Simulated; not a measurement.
# Ag8Cl7: nudged elastic band (part 1 of 2)

- system: Ag8Cl7 (defect cell, 15 atoms in the cell)
- method: DFT with PBE, PAW plane waves, no spin polarisation

The structure derives from an entry of the Crystallography Open Database. The run did not end well.

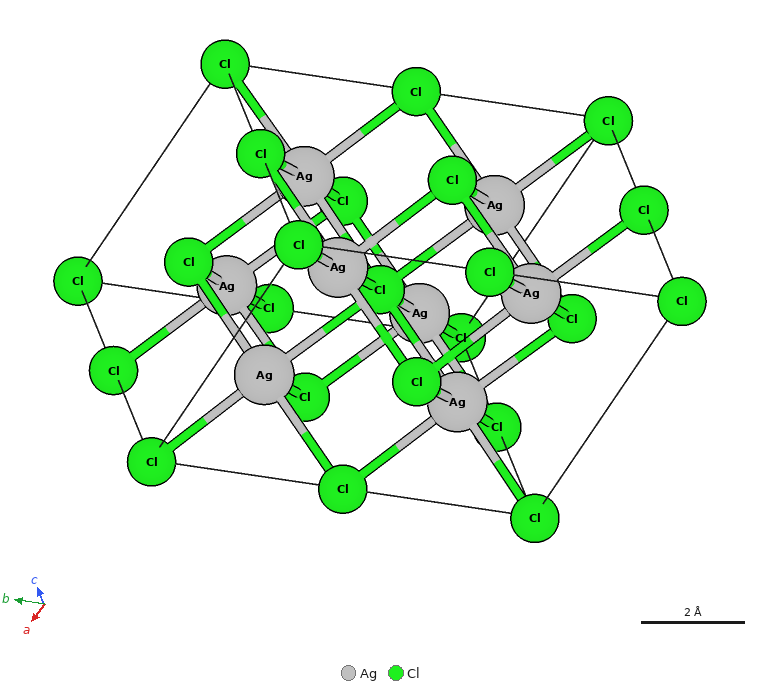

*The input geometry (ball-and-stick view of the cell of the calculation, seen at an oblique angle).*

Near neighbours in the crystal (not all of them lie inside the picture): Ag has 5 Cl at 2.75 to 2.88 Å; Cl has 6 Ag at 2.75 to 2.88 Å; Ag has 6 Cl at 2.78 to 2.87 Å.

### Outcome

| quantity | value |
| --- | --- |
| outcome | not converged |
| hardware | 4 threads of Arm Neoverse V1, 24 GiB of memory available, shared host |
| wall time | 5.1 min (CPU time 14 min) |
| peak memory | 1.8 GiB |

The run did not converge: “refused after 21 iterations: one_centre_occupation = 3.21e0 (threshold 2.00e0); read on the Cl atom at site 12 (counted from 0), in its partial waves of l = 0. The loop had accepted its state. The figure is how many electrons the atom's PAW partial-wave expansion lays in one spin orbital inside its sphere …” Its last values aren't those of a finished run.

### Input file
```yaml
crystal:
  lattice:
    - [0.0, 5.630476, 5.630476]
    - [5.630476, 0.0, 5.630476]
    - [5.630476, 5.630476, 0.0]
  atoms:
    - { symbol: Ag, position: [0.24373328, 0.25056548, 0.24902294] }
    - { symbol: Cl, position: [0.00381579, -0.00234765, -0.00400653] }
    - { symbol: Ag, position: [0.2508487, 0.24777458, 0.74667129] }
    - { symbol: Cl, position: [0.00324175, 0.00042167, 0.49966065] }
    - { symbol: Ag, position: [0.25434579, 0.75032049, 0.24942359] }
    - { symbol: Cl, position: [8.079e-05, 0.50016846, -0.00412102] }
    - { symbol: Ag, position: [0.25006935, 0.74338711, 0.75098732] }
    - { symbol: Cl, position: [-0.00498848, 0.5035611, 0.49813041] }
    - { symbol: Ag, position: [0.74712736, 0.24915917, 0.25333615] }
    - { symbol: Ag, position: [0.74893296, 0.25257514, 0.74516452] }
    - { symbol: Cl, position: [0.50347271, -0.00440059, 0.50148691] }
    - { symbol: Ag, position: [0.75090724, 0.75161157, 0.25109334] }
    - { symbol: Cl, position: [0.50383401, 0.49769135, -0.00450132] }
    - { symbol: Ag, position: [0.75219824, 0.75406362, 0.74563415] }
    - { symbol: Cl, position: [0.50208796, 0.49577821, 0.50404944] }
kpoints:
  mp_grid: { grid: [2, 2, 2] }
magnetization:
  spin_polarized: false
scf:
  occupations: { method: fermi_dirac, width: 0.05 }
hamiltonian:
  pseudopotentials: { kind: paw }
  xc: pbe
basis:
  ecutwfc: 420
neb:
  images: 3
  relax_end_points: true
  climbing: true
  f_tol: 0.05
  max_iterations: 40
  order_check: false
  final_atoms:
    - { symbol: Ag, position: [0.24373328, 0.25056548, 0.24902294] }
    - { symbol: Cl, position: [0.00381579, -0.00234765, -0.00400653] }
    - { symbol: Ag, position: [0.2508487, 0.24777458, 0.74667129] }
    - { symbol: Cl, position: [0.00324175, 0.00042167, 0.49966065] }
    - { symbol: Ag, position: [0.25434579, 0.75032049, 0.24942359] }
    - { symbol: Cl, position: [8.079e-05, 0.50016846, -0.00412102] }
    - { symbol: Ag, position: [0.25006935, 0.74338711, 0.75098732] }
    - { symbol: Cl, position: [-0.00498848, 0.5035611, 0.49813041] }
    - { symbol: Ag, position: [0.74712736, 0.24915917, 0.25333615] }
    - { symbol: Ag, position: [0.74893296, 0.25257514, 0.74516452] }
    - { symbol: Cl, position: [0.50347271, -0.00440059, 0.50148691] }
    - { symbol: Ag, position: [0.75090724, 0.75161157, 0.25109334] }
    - { symbol: Cl, position: [0.49785974, 0.00149907, 0.00162356] }
    - { symbol: Ag, position: [0.75219824, 0.75406362, 0.74563415] }
    - { symbol: Cl, position: [0.50208796, 0.49577821, 0.50404944] }
```

Launch command:
```bash
dft run input.yaml --threads 4 --pin off --max-ram 8192MiB --backend cpu --events-out ev --progress --plain --runs-dir out
```

### Log
```
Warning: neb: disabling space-group detection — the band's intermediate images generally break the endpoint symmetry, so no spatial operation reduces the k-mesh or symmetrises the density, except that a semilocal band can use its path's symmetry ahead of convergence; time reversal is kept, so that k and −k are solved as one point where they differ and the mesh holds both, and exact exchange and, on two spinor components, a DFT+U term hold to it where the run has them: on two components no moment then forms, and a state that bears one, which a typed moment (crystal.atoms[].spin; refused beside efield: under a hybrid functional) reaches, can lie lower, under hf by electronvolts; crystal.symmetry.detect: false (a key that needs symmetry detection or time reversal refuses this as the deck is read) with time_reversal: false beside it drops time reversal too
Engine: dft, aarch64-unknown-linux-gnu
Pseudopotentials: kind: paw
Pseudopotential: Ag, paw, valence charge 19, recommended cutoff 420 eV (normal), Ag.paw
Pseudopotential: Cl, paw, valence charge 7, recommended cutoff 420 eV (normal), Cl.paw
Functional definition: PBE
  parameter kappa = 0.804
  parameter beta = 0.06672455060314922
  exchange = pbe_x(kappa = kappa, mu = beta*pi^2/3)
  correlation = pbe_c(beta = beta)
parallel-image band execution: 3 concurrent image workers
NEB image 0
Crystal: 15 atoms, lattice volume = 356.998 Å³
Basis set: ecut = 420 eV, 6879 PW (Γ), exchange–correlation on 108×108×108 points (8 copies of the dense FFT grid, shifted against one another)
Bands: 121, of which v1, the nominal top of the filled ones, is band 101 counted from 1 (100 counted from 0)
Symmetry: 1 space group operations
k-points: 8
Non-local potential: Ag, projectors of the file, l = 0: 3, l = 1: 2, l = 2: 2, l = 3: 1
Non-local potential: Cl, projectors of the file, l = 0: 2, l = 1: 2, l = 2: 2
PAW form: soft (Blöchl's): semilocal exchange-correlation on the pseudo side does not see the compensation charge
PAW one-centre angular grid: Ag, 590 points (default); XC on 64 Gauss nodes
PAW one-centre angular grid: Cl, 110 points (default); XC on 64 Gauss nodes
Initial density: superposition of atomic densities (neutral atoms: chi_scale 0, normalization atom), corrected by the library's trained network
Initial wavefunctions: pseudopotential atomic-orbital guess
Functional: x = pbe(κ = 0.804, μ = 0.2195149727645171), c = pbe(β = 0.06672455060314922)
SCF iter   1: F=—  HF=-68284.756171 eV  |F-HF|=—  |Δ(HF+E_count)|=         —  Δρ=1.39e-3  dr2=2.76e-2  ethr=1.77e-3  ⟨swp⟩=6.0  Hψ=3113  notcnv=0  defer=20
preconditioner: auto → LDOS  [insulator: Δε(μ)=0.352 eV  Ē_g=9.375 eV  σ=0.050 eV  W_gap=0.70  n_scr=88 (ndim 8)  ℏωp=23.0 eV  f_vac=0.072  D(μ)=3.76/eV (n_scr^D=14)  ε∞_Penn≈7.0  β→1.0]
SCF iter   2: F=—  HF=-68284.761643 eV  |F-HF|=—  |Δ(HF+E_count)|=   5.47e-3  Δρ=1.57e-3  dr2=1.30e-2  ethr=1.37e-5  ⟨swp⟩=2.0  Hψ=1617  notcnv=0  defer=88
SCF iter   3: F=—  HF=-68284.760072 eV  |F-HF|=—  |Δ(HF+E_count)|=   1.57e-3  Δρ=1.12e-3  dr2=6.33e-3  ethr=6.46e-6  ⟨swp⟩=2.0  Hψ=1656  notcnv=0  defer=88
SCF iter   4: F=—  HF=-68284.758918 eV  |F-HF|=—  |Δ(HF+E_count)|=   1.15e-3  Δρ=3.22e-4  dr2=1.54e-3  ethr=3.15e-6  ⟨swp⟩=2.1  Hψ=1281  notcnv=0  defer=88
SCF iter   5: F=—  HF=-68284.758595 eV  |F-HF|=—  |Δ(HF+E_count)|=   3.23e-4  Δρ=9.94e-5  dr2=9.61e-5  ethr=7.68e-7  ⟨swp⟩=2.1  Hψ=1327  notcnv=0  defer=88
SCF iter   6: F=—  HF=-68284.758445 eV  |F-HF|=—  |Δ(HF+E_count)|=   1.50e-4  Δρ=3.65e-5  dr2=7.62e-6  ethr=4.78e-8  ⟨swp⟩=2.0  Hψ=1339  notcnv=0  defer=88
SCF iter   7: F=—  HF=-68284.758449 eV  |F-HF|=—  |Δ(HF+E_count)|=   3.56e-6  Δρ=2.30e-5  dr2=2.54e-6  ethr=3.79e-9  ⟨swp⟩=2.0  Hψ=1624  notcnv=0  defer=88
SCF iter   8: F=—  HF=-68284.758449 eV  |F-HF|=—  |Δ(HF+E_count)|=   4.89e-8  Δρ=7.15e-6  dr2=2.39e-7  ethr=1.26e-9  ⟨swp⟩=2.0  Hψ=1617  notcnv=0  defer=88
SCF iter   9: F=-68284.758449 eV  HF=-68284.758449 eV  |F-HF|=1.63e-8  |Δ(HF+E_count)|=   7.25e-8  Δρ=2.31e-6  dr2=2.61e-8  ethr=4.98e-11  ⟨swp⟩=4.0  Hψ=3085  notcnv=0
SCF 1 converged in 9 iterations: F = -68284.758449 eV  dr2 = 2.61e-8
  greatest PAW one-centre occupation: 1.000 electrons in one spin orbital (limit 2), on the Ag atom at site 13 (counted from 0), in its partial waves of l = 0
NSCF: frozen V_eff on 8 k-points
NEB image 4
SCF iter   1: F=—  HF=-68284.744526 eV  |F-HF|=—  |Δ(HF+E_count)|=         —  Δρ=1.41e-3  dr2=2.90e-2  ethr=1.77e-3  ⟨swp⟩=6.0  Hψ=3146  notcnv=0  defer=30
preconditioner: auto → LDOS  [insulator: Δε(μ)=0.336 eV  Ē_g=9.376 eV  σ=0.050 eV  W_gap=0.69  n_scr=88 (ndim 8)  ℏωp=23.0 eV  f_vac=0.074  D(μ)=3.77/eV (n_scr^D=14)  ε∞_Penn≈7.0  β→1.0]
SCF iter   2: F=—  HF=-68284.749166 eV  |F-HF|=—  |Δ(HF+E_count)|=   4.64e-3  Δρ=1.63e-3  dr2=1.36e-2  ethr=1.44e-5  ⟨swp⟩=2.0  Hψ=1617  notcnv=0  defer=88
SCF iter   3: F=—  HF=-68284.747550 eV  |F-HF|=—  |Δ(HF+E_count)|=   1.62e-3  Δρ=1.18e-3  dr2=6.81e-3  ethr=6.77e-6  ⟨swp⟩=2.0  Hψ=1657  notcnv=0  defer=88
SCF iter   4: F=—  HF=-68284.746282 eV  |F-HF|=—  |Δ(HF+E_count)|=   1.27e-3  Δρ=3.20e-4  dr2=1.55e-3  ethr=3.39e-6  ⟨swp⟩=2.0  Hψ=1288  notcnv=0  defer=88
SCF iter   5: F=—  HF=-68284.745953 eV  |F-HF|=—  |Δ(HF+E_count)|=   3.29e-4  Δρ=1.02e-4  dr2=9.38e-5  ethr=7.73e-7  ⟨swp⟩=2.4  Hψ=1335  notcnv=0  defer=88
SCF iter   6: F=—  HF=-68284.745792 eV  |F-HF|=—  |Δ(HF+E_count)|=   1.61e-4  Δρ=3.43e-5  dr2=6.57e-6  ethr=4.66e-8  ⟨swp⟩=2.0  Hψ=1377  notcnv=0  defer=88
SCF iter   7: F=—  HF=-68284.745796 eV  |F-HF|=—  |Δ(HF+E_count)|=   4.09e-6  Δρ=1.88e-5  dr2=1.45e-6  ethr=3.27e-9  ⟨swp⟩=2.0  Hψ=1581  notcnv=0  defer=88
SCF iter   8: F=—  HF=-68284.745796 eV  |F-HF|=—  |Δ(HF+E_count)|=   2.53e-7  Δρ=8.34e-6  dr2=2.60e-7  ethr=7.19e-10  ⟨swp⟩=2.0  Hψ=1618  notcnv=0  defer=88
SCF iter   9: F=-68284.745796 eV  HF=-68284.745796 eV  |F-HF|=1.75e-8  |Δ(HF+E_count)|=   1.68e-8  Δρ=2.11e-6  dr2=1.93e-8  ethr=4.98e-11  ⟨swp⟩=4.0  Hψ=3083  notcnv=0
SCF 2 converged in 9 iterations: F = -68284.745796 eV  dr2 = 1.93e-8
[... from here on the iterations of each SCF are left out, up to the last one ...]
NSCF: frozen V_eff on 8 k-points
NEB end point (image 0): max|allowed force component| = 2.760e-1 eV/Å (the criterion of neb.relax_end_points is 1.000e-2)
NEB end point (image 4): max|allowed force component| = 2.796e-1 eV/Å (the criterion of neb.relax_end_points is 1.000e-2)
NEB image 0, for its relaxation
Initial density: handed on by an earlier stage of this run
Initial wavefunctions: those handed on with the density
preconditioner: auto → LDOS  [insulator: Δε(μ)=0.315 eV  Ē_g=9.385 eV  σ=0.050 eV  W_gap=0.70  n_scr=88 (ndim 8)  ℏωp=23.0 eV  f_vac=0.067  D(μ)=3.79/eV (n_scr^D=14)  ε∞_Penn≈7.0  β→1.0]
SCF 3 converged in 2 iterations: F = -68284.758449 eV  dr2 = 1.95e-8
NEB image 0, for its relaxation
preconditioner: auto → LDOS  [insulator: Δε(μ)=0.613 eV  Ē_g=9.372 eV  σ=0.050 eV  W_gap=0.74  n_scr=88 (ndim 8)  ℏωp=23.0 eV  f_vac=0.050  D(μ)=3.75/eV (n_scr^D=14)  ε∞_Penn≈7.0  β→1.0]
SCF 4 converged in 10 iterations: F = -68284.899961 eV  dr2 = 4.77e-8
NEB image 0, for its relaxation
preconditioner: auto → LDOS  [insulator: Δε(μ)=0.652 eV  Ē_g=9.353 eV  σ=0.050 eV  W_gap=0.74  n_scr=88 (ndim 8)  ℏωp=23.0 eV  f_vac=0.040  D(μ)=3.75/eV (n_scr^D=14)  ε∞_Penn≈7.0  β→1.0]
SCF 5 converged in 11 iterations: F = -68285.023160 eV  dr2 = 2.87e-8
NEB image 0, for its relaxation
preconditioner: auto → LDOS  [insulator: Δε(μ)=0.656 eV  Ē_g=9.354 eV  σ=0.050 eV  W_gap=0.73  n_scr=88 (ndim 8)  ℏωp=23.0 eV  f_vac=0.045  D(μ)=3.75/eV (n_scr^D=14)  ε∞_Penn≈7.0  β→1.0]
SCF 6 converged in 11 iterations: F = -68285.126733 eV  dr2 = 2.34e-8
NEB image 0, for its relaxation
preconditioner: auto → LDOS  [insulator: Δε(μ)=0.643 eV  Ē_g=9.374 eV  σ=0.050 eV  W_gap=0.74  n_scr=88 (ndim 8)  ℏωp=23.0 eV  f_vac=0.053  D(μ)=3.75/eV (n_scr^D=14)  ε∞_Penn≈7.0  β→1.0]
SCF 7 converged in 10 iterations: F = -68285.237898 eV  dr2 = 5.28e-8
NEB image 0, for its relaxation
preconditioner: auto → LDOS  [insulator: Δε(μ)=0.600 eV  Ē_g=9.420 eV  σ=0.050 eV  W_gap=0.78  n_scr=88 (ndim 8)  ℏωp=23.0 eV  f_vac=0.065  D(μ)=4.09/eV (n_scr^D=14)  ε∞_Penn≈7.0  β→1.0]
SCF 8 converged in 9 iterations: F = -68285.391608 eV  dr2 = 8.51e-8
NEB image 0, for its relaxation
preconditioner: auto → LDOS  [insulator: Δε(μ)=0.561 eV  Ē_g=9.457 eV  σ=0.050 eV  W_gap=0.77  n_scr=88 (ndim 8)  ℏωp=23.0 eV  f_vac=0.074  D(μ)=4.13/eV (n_scr^D=14)  ε∞_Penn≈6.9  β→1.0]
SCF 9 converged in 9 iterations: F = -68285.522955 eV  dr2 = 2.92e-8
NEB image 0, for its relaxation
preconditioner: auto → LDOS  [insulator: Δε(μ)=0.506 eV  Ē_g=9.490 eV  σ=0.050 eV  W_gap=0.70  n_scr=88 (ndim 8)  ℏωp=23.0 eV  f_vac=0.083  D(μ)=3.87/eV (n_scr^D=14)  ε∞_Penn≈6.9  β→1.0]
SCF 10 converged in 9 iterations: F = -68285.641274 eV  dr2 = 2.44e-8
NEB image 0, for its relaxation
preconditioner: auto → LDOS  [insulator: Δε(μ)=0.421 eV  Ē_g=9.533 eV  σ=0.050 eV  W_gap=0.63  n_scr=88 (ndim 8)  ℏωp=23.0 eV  f_vac=0.089  D(μ)=3.68/eV (n_scr^D=14)  ε∞_Penn≈6.8  β→1.0]
SCF 11 converged in 9 iterations: F = -68285.717382 eV  dr2 = 4.62e-8
NEB image 0, for its relaxation
preconditioner: auto → LDOS  [metal: Δε(μ)=0.092 eV  Ē_g=9.546 eV  σ=0.050 eV  W_gap=0.40  n_scr=88 (ndim 8)  ℏωp=23.0 eV  f_vac=0.093  D(μ)=3.02/eV (n_scr^D=14)  β→1.0]
SCF 12 converged in 9 iterations: F = -68285.787610 eV  dr2 = 1.60e-8
NEB image 0, for its relaxation
preconditioner: auto → LDOS  [metal: Δε(μ)=0.095 eV  Ē_g=9.585 eV  σ=0.050 eV  W_gap=0.43  n_scr=88 (ndim 8)  ℏωp=23.0 eV  f_vac=0.099  D(μ)=2.76/eV (n_scr^D=14)  β→1.0]
SCF 13 converged in 9 iterations: F = -68285.802099 eV  dr2 = 3.32e-8
NEB image 0, for its relaxation
preconditioner: auto → LDOS  [metal: Δε(μ)=0.073 eV  Ē_g=9.589 eV  σ=0.050 eV  W_gap=0.35  n_scr=88 (ndim 8)  ℏωp=23.0 eV  f_vac=0.099  D(μ)=2.63/eV (n_scr^D=14)  β→1.0]
SCF 14 converged in 9 iterations: F = -68285.842049 eV  dr2 = 1.27e-8
NEB image 0, for its relaxation
preconditioner: auto → LDOS  [metal: Δε(μ)=0.086 eV  Ē_g=9.579 eV  σ=0.050 eV  W_gap=0.40  n_scr=88 (ndim 8)  ℏωp=23.0 eV  f_vac=0.100  D(μ)=2.51/eV (n_scr^D=14)  β→1.0]
SCF 15 converged in 8 iterations: F = -68285.847343 eV  dr2 = 1.90e-8
NEB image 0, for its relaxation
preconditioner: auto → LDOS  [metal: Δε(μ)=0.087 eV  Ē_g=9.580 eV  σ=0.050 eV  W_gap=0.41  n_scr=88 (ndim 8)  ℏωp=23.0 eV  f_vac=0.100  D(μ)=2.49/eV (n_scr^D=14)  β→1.0]
SCF 16 converged in 7 iterations: F = -68285.848294 eV  dr2 = 1.77e-8
NEB image 0, for its relaxation
preconditioner: auto → LDOS  [metal: Δε(μ)=0.091 eV  Ē_g=9.580 eV  σ=0.050 eV  W_gap=0.43  n_scr=88 (ndim 8)  ℏωp=23.0 eV  f_vac=0.100  D(μ)=2.45/eV (n_scr^D=8)  β→1.0]
SCF 17 converged in 6 iterations: F = -68285.848430 eV  dr2 = 7.00e-8
NEB image 0
preconditioner: auto → LDOS  [metal: Δε(μ)=0.092 eV  Ē_g=9.580 eV  σ=0.050 eV  W_gap=0.43  n_scr=88 (ndim 8)  ℏωp=23.0 eV  f_vac=0.100  D(μ)=2.45/eV (n_scr^D=8)  β→1.0]
SCF 18 converged in 2 iterations: F = -68285.848430 eV  dr2 = 6.80e-8
NSCF: frozen V_eff on 8 k-points
NEB end point (image 0): relaxed in 128 SCF iterations, 1.089981 eV lower, largest move of an atom 1.148 Å; not tested for a saddle point
NEB image 4, for its relaxation
preconditioner: auto → LDOS  [insulator: Δε(μ)=0.298 eV  Ē_g=9.386 eV  σ=0.050 eV  W_gap=0.69  n_scr=88 (ndim 8)  ℏωp=23.0 eV  f_vac=0.069  D(μ)=3.81/eV (n_scr^D=14)  ε∞_Penn≈7.0  β→1.0]
SCF 19 converged in 2 iterations: F = -68284.745796 eV  dr2 = 1.16e-8
NEB image 4, for its relaxation
preconditioner: auto → LDOS  [insulator: Δε(μ)=0.614 eV  Ē_g=9.373 eV  σ=0.050 eV  W_gap=0.73  n_scr=88 (ndim 8)  ℏωp=23.0 eV  f_vac=0.051  D(μ)=3.75/eV (n_scr^D=14)  ε∞_Penn≈7.0  β→1.0]
SCF 20 converged in 10 iterations: F = -68284.891689 eV  dr2 = 3.24e-8
NEB image 4, for its relaxation
preconditioner: auto → LDOS  [insulator: Δε(μ)=0.665 eV  Ē_g=9.353 eV  σ=0.050 eV  W_gap=0.73  n_scr=88 (ndim 8)  ℏωp=23.0 eV  f_vac=0.040  D(μ)=3.74/eV (n_scr^D=14)  ε∞_Penn≈7.0  β→1.0]
SCF 21 converged in 11 iterations: F = -68285.022339 eV  dr2 = 2.13e-8
NEB image 4, for its relaxation
preconditioner: auto → LDOS  [insulator: Δε(μ)=0.681 eV  Ē_g=9.355 eV  σ=0.050 eV  W_gap=0.71  n_scr=88 (ndim 8)  ℏωp=23.0 eV  f_vac=0.047  D(μ)=3.74/eV (n_scr^D=14)  ε∞_Penn≈7.0  β→1.0]
SCF 22 converged in 11 iterations: F = -68285.132553 eV  dr2 = 2.32e-8
NEB image 4, for its relaxation
preconditioner: auto → LDOS  [insulator: Δε(μ)=0.671 eV  Ē_g=9.380 eV  σ=0.050 eV  W_gap=0.71  n_scr=88 (ndim 8)  ℏωp=23.0 eV  f_vac=0.057  D(μ)=3.75/eV (n_scr^D=14)  ε∞_Penn≈7.0  β→1.0]
SCF 23 converged in 10 iterations: F = -68285.239780 eV  dr2 = 1.83e-8
NEB image 4, for its relaxation
preconditioner: auto → LDOS  [insulator: Δε(μ)=0.578 eV  Ē_g=9.425 eV  σ=0.050 eV  W_gap=0.78  n_scr=88 (ndim 8)  ℏωp=23.0 eV  f_vac=0.068  D(μ)=4.35/eV (n_scr^D=14)  ε∞_Penn≈7.0  β→1.0]
SCF 24 converged in 9 iterations: F = -68285.315954 eV  dr2 = 4.27e-8
NEB image 4, for its relaxation
preconditioner: auto → LDOS  [insulator: Δε(μ)=0.587 eV  Ē_g=9.458 eV  σ=0.050 eV  W_gap=0.71  n_scr=88 (ndim 8)  ℏωp=23.0 eV  f_vac=0.073  D(μ)=4.09/eV (n_scr^D=14)  ε∞_Penn≈6.9  β→1.0]
SCF 25 converged in 9 iterations: F = -68285.466524 eV  dr2 = 2.88e-8
NEB image 4, for its relaxation
preconditioner: auto → LDOS  [insulator: Δε(μ)=0.522 eV  Ē_g=9.492 eV  σ=0.050 eV  W_gap=0.63  n_scr=88 (ndim 8)  ℏωp=23.0 eV  f_vac=0.076  D(μ)=3.71/eV (n_scr^D=14)  ε∞_Penn≈6.9  β→1.0]
SCF 26 converged in 9 iterations: F = -68285.591152 eV  dr2 = 1.81e-8
NEB image 4, for its relaxation
preconditioner: auto → LDOS  [metal: Δε(μ)=0.070 eV  Ē_g=9.498 eV  σ=0.050 eV  W_gap=0.31  n_scr=88 (ndim 8)  ℏωp=23.0 eV  f_vac=0.083  D(μ)=3.16/eV (n_scr^D=14)  β→1.0]
SCF 27 converged in 9 iterations: F = -68285.680274 eV  dr2 = 2.64e-8
NEB image 4, for its relaxation
preconditioner: auto → LDOS  [metal: Δε(μ)=0.106 eV  Ē_g=9.535 eV  σ=0.050 eV  W_gap=0.47  n_scr=88 (ndim 8)  ℏωp=23.0 eV  f_vac=0.090  D(μ)=2.69/eV (n_scr^D=14)  β→1.0]
SCF 28 converged in 9 iterations: F = -68285.752180 eV  dr2 = 1.87e-8
NEB image 4, for its relaxation
preconditioner: auto → LDOS  [metal: Δε(μ)=0.108 eV  Ē_g=9.566 eV  σ=0.050 eV  W_gap=0.47  n_scr=88 (ndim 8)  ℏωp=23.0 eV  f_vac=0.097  D(μ)=2.69/eV (n_scr^D=14)  β→1.0]
SCF 29 converged in 9 iterations: F = -68285.818315 eV  dr2 = 1.43e-8
NEB image 4, for its relaxation
preconditioner: auto → LDOS  [metal: Δε(μ)=0.067 eV  Ē_g=9.593 eV  σ=0.050 eV  W_gap=0.32  n_scr=88 (ndim 8)  ℏωp=23.0 eV  f_vac=0.100  D(μ)=2.94/eV (n_scr^D=14)  β→1.0]
SCF 30 converged in 9 iterations: F = -68285.821503 eV  dr2 = 1.97e-8
```
